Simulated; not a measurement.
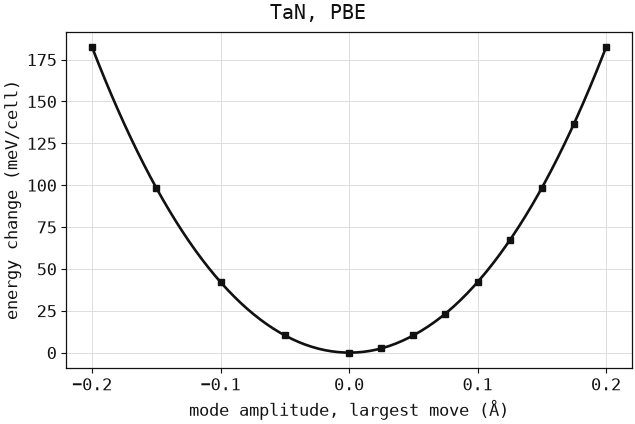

**Figure.** Energy change against mode amplitude for TaN, space group Fm-3m (No. 225).

The points at mode amplitude −0.15, −0.05, 0.1 and 0.2 follow from computed ones by symmetry.

The energy rises on both sides of the starting structure, which is therefore the lowest of these points. The energy change is 182.3 meV/cell at mode amplitude −0.200 Å and 182.3 meV/cell at 0.200 Å; the lowest computed point is at mode amplitude 0.000 Å (0.0 meV/cell). The harmonic force constant k (E = k x²/2 near the start) is 8.13 eV/Å². The phonon wavenumber is 384 cm⁻¹.

Method: a normal mode of the cell frozen into a crystal at growing amplitude, by plane-wave density functional theory with PAW datasets, free energies less that of the undisturbed cell; scalar-relativistic. Level: PBE, no spin polarisation.

wave cutoff 420 eV; k mesh 24×24×24; occupations Gaussian; smearing width 0.15 eV; k shift (0, 0, 0) (mesh steps); start relaxed.

The given structure:
```
CELL_PARAMETERS angstrom
0.00000 2.20863 2.20863
2.20863 0.00000 2.20863
2.20863 2.20863 0.00000
ATOMIC_POSITIONS crystal
Ta 0.50000 0.50000 0.50000
N 0.00000 0.00000 0.00000
```

Displacement pattern for amplitude 1 (x, y, z for each atom, in the order of the cell):
| atom | x | y | z |
| --- | --- | --- | --- |
| Ta1 | −0.04 | −0.04 | −0.04 |
| N2 | 0.58 | 0.58 | 0.58 |

Cost: 9 of the runs behind this (PBE single point; inputs of 2 atoms) took 3 to 29 s of wall time each (median 22 s), on 1 to 2 threads of AMD EPYC 9R45 (Zen 5) or Intel Xeon Platinum 8259CL (Skylake/Cascade Lake). Launch command of the longest: `dft run input.yaml --threads 2 --pin off --max-ram 5120MiB --backend cpu --events-out ev --progress --plain --runs-dir out`. The hosts were shared, so the times are rough. The program was a development build.
